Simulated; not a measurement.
Start from this file.

```xyz
18
Lattice="6.8725 0.0000 0.0000 0.0000 6.8725 0.0000 0.0000 0.0000 4.2750" Properties=species:S:1:pos:R:3 pbc="T T T"
Ta    4.1608    1.4925    2.1375
Ta    1.9437    0.7245    0.0000
Ta    4.9288    6.1480    0.0000
Ta    2.7118    5.3800    2.1375
N     3.4363    3.4363    2.1375
N     2.1239    0.6291    2.1375
N     2.8072    5.5602    0.0000
N     4.0653    1.3124    0.0000
N     4.7487    6.2435    2.1375
Ta    0.7245    4.9288    0.0000
Ta    5.3800    4.1608    2.1375
Ta    1.4925    2.7118    2.1375
Ta    6.1480    1.9437    0.0000
N     0.0000    0.0000    0.0000
N     5.5602    4.0653    0.0000
N     6.2435    2.1239    2.1375
N     0.6291    4.7487    2.1375
N     1.3124    2.8072    0.0000
```

Before looking at a picture, describe the arrangement of atoms.

The stoichiometry is Ta₄N₅. Space group: I4/m (No. 87). Lattice: body-centred tetragonal. One cell contains 8 Ta, 10 N, 18 atoms in all. Within bonding distance, the neighbour counts come to Ta 10 and N 4 to 5 (mean 4.8). Some metal-metal contacts may not be counted.

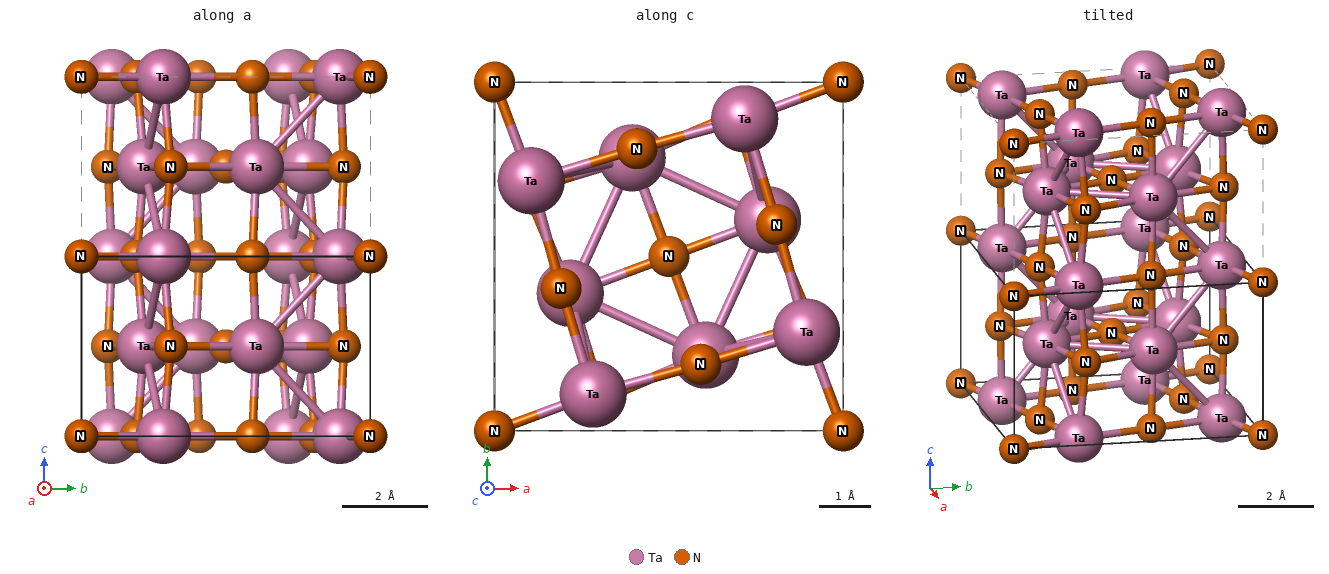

View along the a axis, along the c axis and slightly off an axis, drawn as a ball-and-stick model. One conventional unit cell is drawn solid; the view covers 1×1×2 cells.

Origin of the cell: a structure listed in the Materials Project. Earlier steps of the study, as a rule a relaxation of our own, may have changed the cell and positions, so they can lie some per cent off the listed ones. It was run through an electronic-structure code as a DFT input.

At this level of theory the run's own cell isn't at rest (stretched, at -5 GPa), so its distances can differ from those at equilibrium, the more so the softer the solid.

Run time: the PBEsol single point behind this (9 atoms in its input) took 24 s (wall time) on 2 threads of Arm Neoverse V2, with a peak memory of 0.7 GiB. Command: `dft run input.yaml --threads 2 --pin off --max-ram 5120MiB --backend cpu --events-out ev --progress --plain --runs-dir out`. The host was shared, so the time is rough. The program was a development build.
